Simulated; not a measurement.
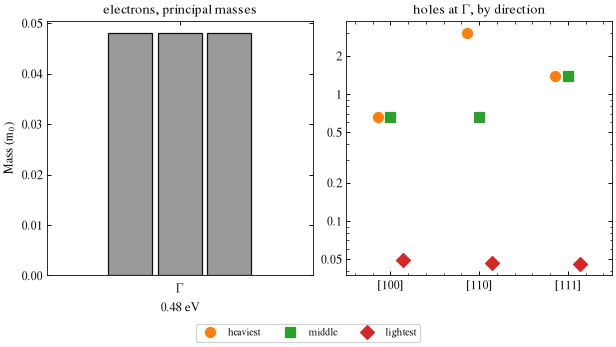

Effective masses at the band extrema of zincblende CdSe, space group F-43m (No. 216), 2 atoms in the primitive cell, in a cell relaxed beforehand (cubic a = 6.083 Å), in units of the free-electron mass, from finite differences of the levels. Left, the three principal masses of each conduction valley, with its energy above the valence top; right, the masses of the bands that meet at the valence top.

Level of theory: PBEsol, built-in PAW set, no spin polarisation, no spin-orbit coupling, 6×6×6 k mesh, 420 eV cutoff, fixed occupations.

> What are the masses of the lowest valley?

It lies at Γ, 0.48 eV above the valence top, and is isotropic with m* = 0.048.

> How do the hole masses depend on direction?

Along [100] 0.661, 0.661 and 0.0493; along [110] 3.04, 0.661 and 0.0466; along [111] 1.38, 1.38 and 0.0457.

Spin-orbit coupling is left out, which matters for Se. The PAW data sets were made with another functional. LDA, GGA and most meta-GGA functionals understate gaps. The usual form of CdSe is wurtzite, though both occur. Without spin-orbit coupling the bands that meet at the top aren't the heavy and light holes of experiment. An understated gap makes light masses too light.

Run time: the run behind this (2 atoms in its input) needed 4.7 s of wall time on one thread of Arm Neoverse V1, with a peak memory of 0.27 GiB. Launch command: `dft run input.yaml --threads 1 --pin off --max-ram 3072MiB --backend cpu --events-out ev --progress --plain --runs-dir out`. The host was shared, and the program was a development build.
